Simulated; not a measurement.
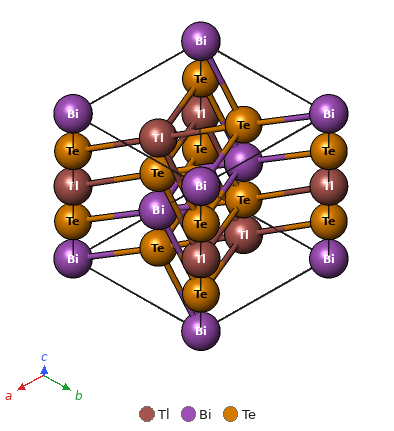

Shown here is a ball-and-stick view of the crystal, taken along [111]. Lines trace the edges of the conventional unit cell.

The lattice constants are a = 4.53 Å, b = 4.53 Å, c = 23.45 Å, α = 90.00°, β = 90.00°, γ = 120.00°.

Sticks mark Bi–Te up to 3.72 Å, Te–Tl up to 3.68 Å (cut-off distances).

The composition is TlBiTe$_{2}$.

**What kind of lattice is this?**

Rhombohedral (trigonal R) lattice; the crystal system is trigonal.

**What extended units do the bonds make?**

The bonds build a three-dimensional framework.

The starting point was a structure listed in the Materials Project. Earlier steps of the study may have refined or changed the cell and positions. An electronic-structure calculation with the program was run on it.

Cost: the run behind this (4 atoms in its input) took 85 s on one NVIDIA H100 GPU, with 2 threads of AMD EPYC 7R13 (Zen 3). The host was shared, and the program was a development build.
